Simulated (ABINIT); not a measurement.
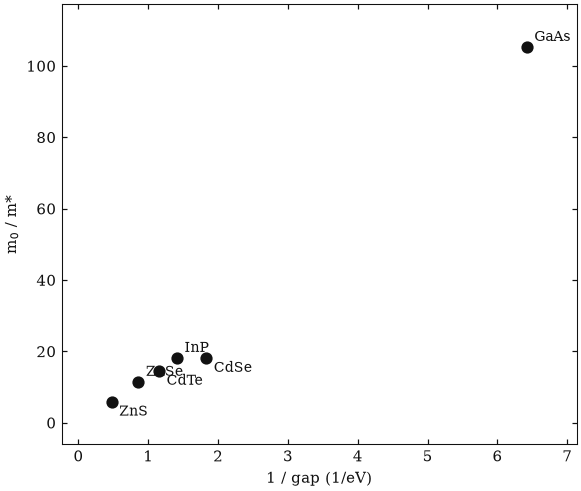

Inverse electron mass at the conduction-band bottom at Γ (harmonic mean of the principal masses, from density-functional perturbation theory in ABINIT) against the inverse direct gap on the same cell, functional and potentials, for zincblende compounds. No spin polarisation, no spin-orbit coupling; potentials: PseudoDojo NC SR PBE v0.4 stringent, PseudoDojo NC SR PBE v0.4.1 standard, PseudoDojo NC SR PBE v0.5 stringent and PseudoDojo NC SR PBEsol v0.4.1 standard.

**How does the electron mass follow the gap?**

The two-band k·p rule m0/m* = 1 + Ep/Eg turns each pair into an energy Ep: GaAs 16.2, CdSe 9.3, InP 12.1, CdTe 11.7, ZnSe 12.2 and ZnS 10.2 eV, with a median of 11.9 eV. Ep varies from compound to compound, so the gap fixes the mass only roughly.

| compound | functional | a (Å) | gap at Γ (eV) | m*/m0 |
| --- | --- | --- | --- | --- |
| GaAs | PBE | 5.747 | 0.156 | 0.0095 |
| CdSe | PBE | 6.141 | 0.547 | 0.055 |
| InP | PBE | 5.861 | 0.710 | 0.055 |
| CdTe | PBE | 6.410 | 0.867 | 0.069 |
| ZnSe | PBEsol | 5.668 | 1.168 | 0.088 |
| ZnS | PBE | 5.404 | 2.113 | 0.171 |

This Ep is only what the two-band rule gives at this level of theory; tabulated Kane energies are larger. An understated gap makes such a mass too light. Spin-orbit coupling is left out, which matters for Te, In, Se and As. The usual form of CdSe is wurtzite, though both occur.

Run times: 12 timed runs behind this (inputs of 2 atoms) took 21 s to 7.5 min of wall time each (median 55 s), on 1 to 4 threads or MPI ranks of various AMD EPYC, Arm Neoverse and Intel Xeon processors. Of these: PBEsol single point, 21 s on 4 MPI ranks; PBE single point (5 runs), 22 s to 2.2 min each on 1 to 4 threads or MPI ranks. The times give a sense of scale, and aren't a controlled comparison. The hosts were shared with other jobs, which can slow a run.
